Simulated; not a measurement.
# InP (Fm-3m): settings compared, part 2 of 2

The steps go on from the part before.

## Step 4: Band structure, RPBE

input.yaml

```yaml
crystal:
  lattice:
    - [0.0, 2.768834, 2.768834]
    - [2.768834, 0.0, 2.768834]
    - [2.768834, 2.768834, 0.0]
  atoms:
    - { symbol: In, position: [0.0, 0.0, 0.0] }
    - { symbol: P, position: [0.5, 0.5, 0.5] }
hamiltonian:
  xc: rpbe
  pseudopotentials: { kind: paw }
kpoints:
  mp_grid: { grid: [8, 8, 8] }
  band_path:
    path:
      - [[0.0, 0.0, 0.0], [0.5, 0.0, 0.5], [0.5, 0.25, 0.75], [0.375, 0.375, 0.75], [0.0, 0.0, 0.0], [0.5, 0.5, 0.5], [0.625, 0.25, 0.625], [0.5, 0.25, 0.75], [0.5, 0.5, 0.5], [0.375, 0.375, 0.75]]
      - [[0.625, 0.25, 0.625], [0.5, 0.0, 0.5]]
    npoints: 14
scf:
  occupations: { method: fermi_dirac, width: 0.05 }
  n_extra_bands: 6
output:
  forces: true
  stress: true
  eigenvalues: true
  fatbands: false
```

Started as:

```console
$ dft run input.yaml --threads 2 --pin off --max-ram 5632MiB --backend cpu --events-out ev --progress --plain --runs-dir out
```

Run time: 2 s. Hardware: 2 threads of Arm Neoverse V1, shared host; peak memory 0.3 GiB.

Results (log left out):

* Free energy: -6365.1387 eV
* Pressure: 1.8 GPa
* Band gap on the k mesh: none (metal or under the smearing width)

Levels at the corners of the path, in eV from the Fermi level:
| point | band 7 | band 8 | band 9 | band 10 | band 11 | band 12 |
| --- | --- | --- | --- | --- | --- | --- |
| Γ | -0.38 | -0.38 | -0.38 | 0.52 | 6.96 | 6.96 |
| X | -5.04 | -2.55 | -2.44 | -2.44 | 3.74 | 9.84 |
| W | -4.78 | -3.98 | -3.98 | 2.30 | 4.52 | 6.62 |
| K | -5.16 | -4.48 | -1.77 | 0.08 | 5.34 | 6.89 |
| Γ | -0.38 | -0.38 | -0.38 | 0.52 | 6.96 | 6.96 |
| L | -6.72 | 0.03 | 0.03 | 2.44 | 3.33 | 3.33 |
| U | -5.16 | -4.48 | -1.77 | 0.08 | 5.34 | 6.89 |
| W | -4.78 | -3.98 | -3.98 | 2.30 | 4.52 | 6.62 |
| L | -6.72 | 0.03 | 0.03 | 2.44 | 3.33 | 3.33 |
| K | -5.16 | -4.48 | -1.77 | 0.08 | 5.34 | 6.89 |
| U | -5.16 | -4.48 | -1.77 | 0.08 | 5.34 | 6.89 |
| X | -5.04 | -2.55 | -2.44 | -2.44 | 3.74 | 9.84 |

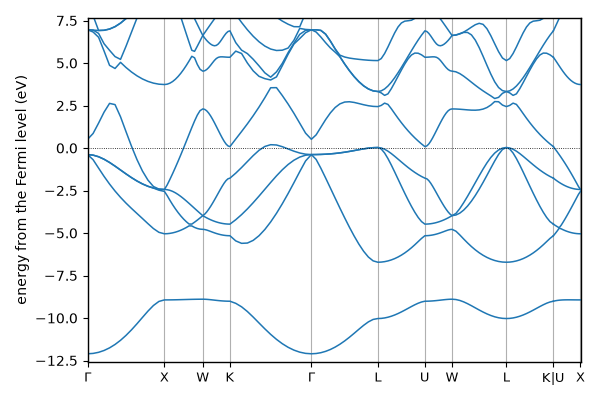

Bands along the path. Deeper bands lie below the picture.

Caveat: spin-orbit coupling is left out, which moves the levels of the heavy elements; the PAW data sets come from PBE, with cores solved anew for the run's functional, which leaves a small shift of forces and pressure.

## Step 5: Band structure, revPBE

input.yaml: that of step 4 with these lines changed.

```diff
@@ -9,3 +9,3 @@
 hamiltonian:
-  xc: rpbe
+  xc: revpbe
   pseudopotentials: { kind: paw }
```

Started as:

```console
$ dft run input.yaml --threads 2 --pin off --max-ram 5632MiB --backend cpu --events-out ev --progress --plain --runs-dir out
```

Wall time 2 s (2 threads of Arm Neoverse V1, shared host); peak memory 0.3 GiB.

Results (log left out):

```yaml
Free_energy: -6361.8081 eV
Pressure: 1.3 GPa
Band_gap_on_the_k_mesh: none (metal or under the smearing width)
```

Levels at the corners of the path, in eV from the Fermi level:
```
point  band 5  band 6  band 7  band 8  band 9  band 10  band 11  band 12  band 13  band 14
    Γ  -14.38  -12.10   -0.38   -0.38   -0.38     0.49     6.96     6.96     6.96     8.41
    X  -14.26   -8.93   -5.05   -2.57   -2.43    -2.43     3.73     9.82     9.82    10.13
    W  -14.26   -8.89   -4.79   -3.98   -3.98     2.30     4.51     6.62     6.62    11.29
    K  -14.28   -9.01   -5.17   -4.48   -1.77     0.08     5.34     6.89     8.35     8.76
    Γ  -14.38  -12.10   -0.38   -0.38   -0.38     0.49     6.96     6.96     6.96     8.41
    L  -14.29  -10.03   -6.72    0.04    0.04     2.42     3.32     3.32     5.13    11.05
    U  -14.28   -9.01   -5.17   -4.48   -1.77     0.08     5.34     6.89     8.35     8.76
    W  -14.26   -8.89   -4.79   -3.98   -3.98     2.30     4.51     6.62     6.62    11.29
    L  -14.29  -10.03   -6.72    0.04    0.04     2.42     3.32     3.32     5.13    11.05
    K  -14.28   -9.01   -5.17   -4.48   -1.77     0.08     5.34     6.89     8.35     8.76
    U  -14.28   -9.01   -5.17   -4.48   -1.77     0.08     5.34     6.89     8.35     8.76
    X  -14.26   -8.93   -5.05   -2.57   -2.43    -2.43     3.73     9.82     9.82    10.13
```

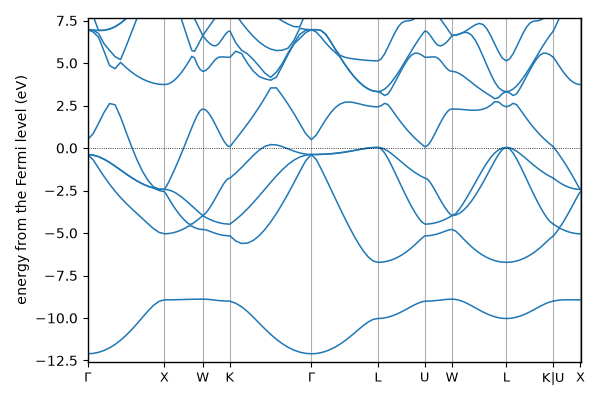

Bands along the path. Deeper bands lie below the picture.

Caveat: spin-orbit coupling is left out, which moves the levels of the heavy elements; the PAW data sets come from PBE, with cores solved anew for the run's functional, which leaves a small shift of forces and pressure.

## Step 6: The runs side by side

| task | level | spin | k mesh | atoms under strain | points for each segment of the path | gap on the mesh (eV) | pressure (GPa) |
| --- | --- | --- | --- | --- | --- | --- | --- |
| elastic constants | PBEsol | off | 6 × 6 × 6 | relaxed | - | none | -3.1 |
| band structure | PBEsol | SOC, no magnetisation | 6 × 6 × 6 | - | 14 | none | -3.2 |
| band structure | RPBE | off | 8 × 8 × 8 | - | 14 | none | 1.8 |
| band structure | revPBE | off | 8 × 8 × 8 | - | 14 | none | 1.3 |

Alike in all rows: potentials or basis built-in PAW; cell as given; cutoff (eV) 420; smearing fermi-dirac 0.05 eV.

Every run on the cell as given and a fine mesh finds a metal. The pressure there spans -3.2 GPa (PBEsol) to 1.8 GPa (RPBE); a positive pressure means that this level wants a larger cell, a negative one a smaller.

Caveats: the PAW data sets come from PBE, with cores solved anew for the run's functional, which leaves a small shift of forces and pressure; spin-orbit coupling is left out, which moves the levels of the heavy elements (some runs); the cell is more than 3 GPa from zero pressure, which shifts response properties (some runs); elastic constants of metals need much finer meshes, so these are rough (some runs).

Absolute energies hang on the potentials; compare differences alone.
